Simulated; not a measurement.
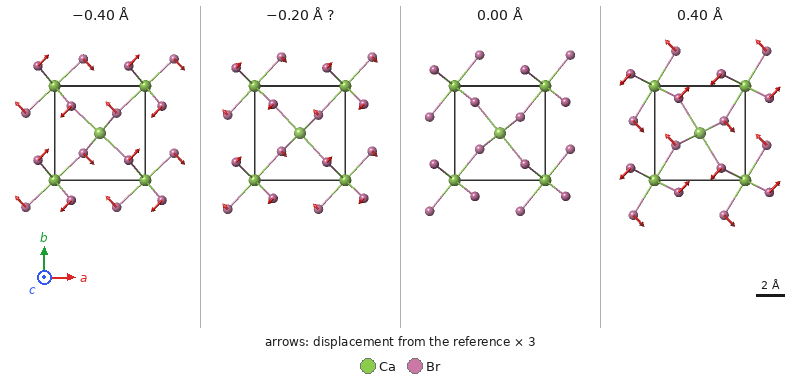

Energy scan for crystalline CaBr2 (Pnnm), in which a normal mode at the zone centre is frozen in with the cell fixed, the amplitude being the largest displacement of an atom. The picture is a ball-and-stick view of the cell of the calculation, seen along the c axis. Red arrows: displacements from the reference.

These are results of DFT PBE, scalar-relativistic, plane waves, PAW, not measurements. (plane-wave cutoff 420 eV; k-point mesh 4 × 4 × 6; occupations gaussian; smearing width 0.05 eV; no spin polarisation). Energies (free energies at the smearing named) are counted from the relaxed crystal.

```csv
largest displacement (Å),ΔE (meV/cell)
−0.40,16.9
−0.30,12.3
−0.20,?
−0.10,2.6
0.00,0.0
0.10,4.2
0.20,22.5
0.30,66.0
0.35,102.0
0.40,151.1
```

Q: One row is withheld. What is its energy?

A: A straight line between the two neighbours gives 7.5 meV/cell. A cubic through the four nearest rows (−0.40, −0.30, −0.10, 0.00) gives, with Lagrange weights, (−0.1667)(16.9) + (0.6667)(12.3) + (0.6667)(2.6) + (−0.1667)(0.0) = 7.1 meV/cell. The calculation gives 7.5 meV/cell, so the cubic is 0.4 meV/cell too low, while the straight line is right to the digits shown.

The whole profile:

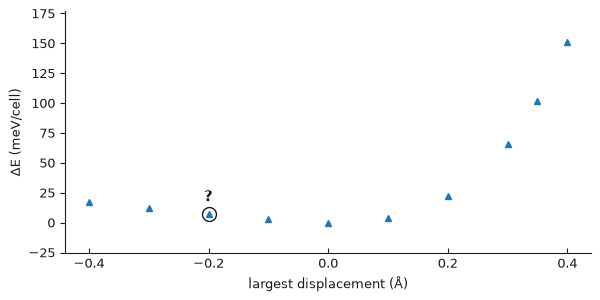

Wall times, where recorded: PBE single point (10 runs, 6 atoms), 5.9 to 8.3 s each; PBE phonon run, 68 s. They ran on 2 threads of Arm Neoverse V2. Launch command: `dft run input.yaml --threads 2 --pin off --max-ram 5120MiB --backend cpu --events-out ev --progress --plain --runs-dir out`. This isn't a like-for-like benchmark. The hosts were shared, and the program was a development build.
